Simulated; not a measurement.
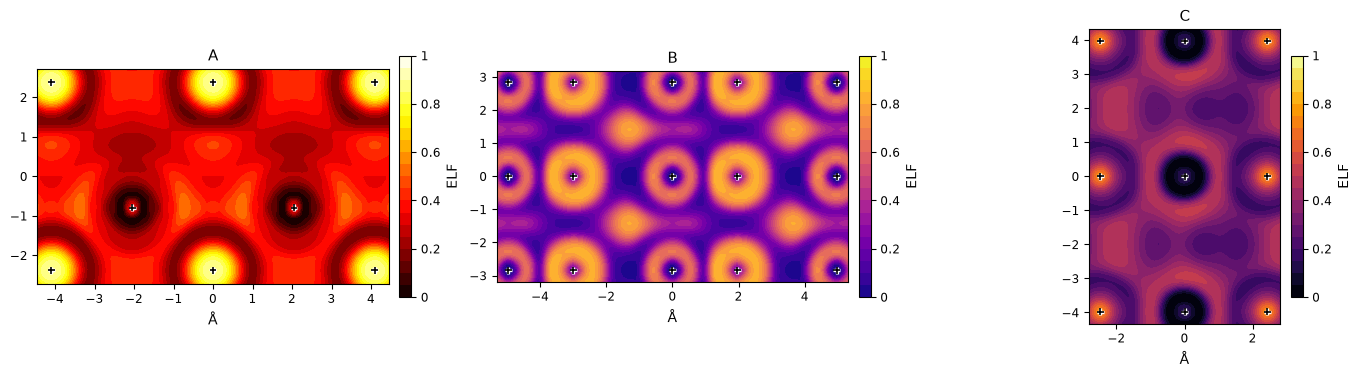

The electron localisation function of 3 systems, each on a plane through atoms (crosses mark nuclei in the plane).

These are results of DFT PBEsol, scalar-relativistic, plane waves, PAW, not measurements.

System 1: AlNi2, the (11̄0) plane of the conventional cell. Space group P-3m1; a structure from a database of computed crystals, not necessarily the ambient phase; computed without spin polarisation.

```
Al Ni
1.0
     3.97490    0.00000    0.00000
    -1.98745    3.44236    0.00000
     0.00000    0.00000    4.90604
Al Ni
2 4
Direct
  0.33333 0.66667 0.19258
  0.66667 0.33333 0.80742
  0.33333 0.66667 0.68754
  0.66667 0.33333 0.31246
  0.00000 0.00000 0.50000
  0.00000 0.00000 0.00000
```

System 2: MnGa, the (110) plane of the conventional cell. Space group P-6m2; a structure from a database of computed crystals, not necessarily the ambient phase; changed on purpose from its base cell (volume × 1.06, shape and atoms relaxed); computed pressure about −7 GPa in this cell; spin-polarised.

```
Mn Ga
1.0
     2.74524    0.00000    0.00000
    -1.37262    2.37745    0.00000
     0.00000    0.00000    4.09642
Mn Ga
1 1
Direct
  0.00000 0.00000 0.00000
  0.33333 0.66667 0.50000
```

System 3: TiO, the (010) plane of the conventional cell. Space group P-62m; a structure from a database of computed crystals, not necessarily the ambient phase; computed without spin polarisation.

```xyz
6
Lattice="4.9584 0.0000 0.0000 -2.4792 4.2941 0.0000 0.0000 0.0000 2.8360" Properties=species:S:1:pos:R:3 pbc="T T T"
Ti    2.4792    1.4314    1.4180
Ti    0.0000    2.8628    1.4180
Ti    0.0000    0.0000    0.0000
O     1.5006    2.5992    0.0000
O     1.9571    0.0000    0.0000
O    -0.9786    1.6949    0.0000
```

Match each panel to its system.

Panel A is system 2, MnGa: the plane holds Mn and Ga. Mn–Ga (2.59 Å): the ELF is about 0.35 at the midpoint. Panel B is system 3, TiO: the plane holds Ti and O. Ti–O (1.96 Å): the ELF peaks at about 0.85 in the valence shell of O, 0.6 Å from its nucleus, and is about 0.20 at the midpoint: no shared electron pair shows on this line. Panel C is system 1, AlNi2: the plane holds Al and Ni. Al–Ni (2.43 Å): the ELF is about 0.35 at the midpoint.

Wall time of the runs: PBEsol fixed-volume relaxation (2 atoms), 93 s on one thread of Arm Neoverse V2; PBEsol single point (6 atoms), 2.3 min on one thread of virtual AMD Turin (Zen 5); PBEsol cell relaxation (6 atoms), 3.7 min on one thread of Arm Neoverse V1. Launch command: `dft run input.yaml --threads 1 --pin off --max-ram 2560MiB --backend cpu --events-out ev --progress --plain --runs-dir out`. This isn't a like-for-like benchmark. The hosts were shared, and the program was a development build.
